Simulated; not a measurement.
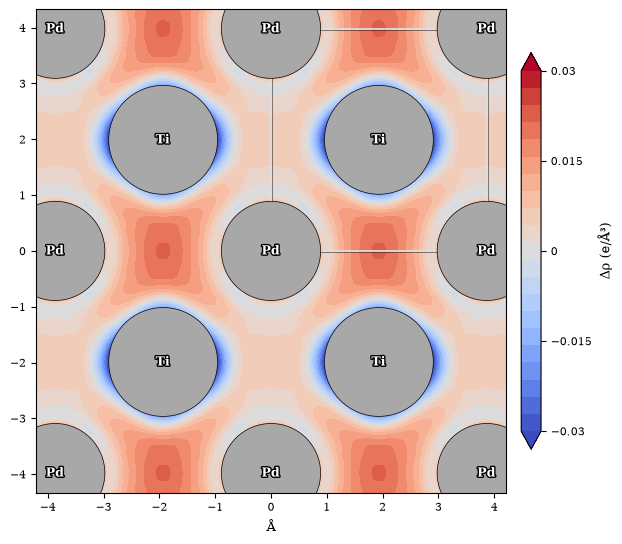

TiPd. Difference of the valence pseudo-densities of two functionals at the same geometry, on the (11̄0) plane of the calculation cell: r2SCAN50 less B3LYP.

Space group P4/mmm; a cell that goes back to a database of computed crystals (as listed there, or changed since), not necessarily the ambient phase.

Both computed with an electronic-structure code (plane waves, PAW), on the same k-point mesh. Grey discs cover the atomic cores.

Where does the change of functional move the electrons?

Against B3LYP, r2SCAN50 gives more density in the space between the atoms (+0.012 e/Å³ on average) and a change of +0.010 e/Å³ at the midpoint of Ti–Pd.

Run times: of two timed runs behind this, the shorter needed 30 s of wall time and the longer 39 s, on one NVIDIA H100 GPU, with 2 threads of AMD EPYC 7R13 (Zen 3). Shared hosts; development build.
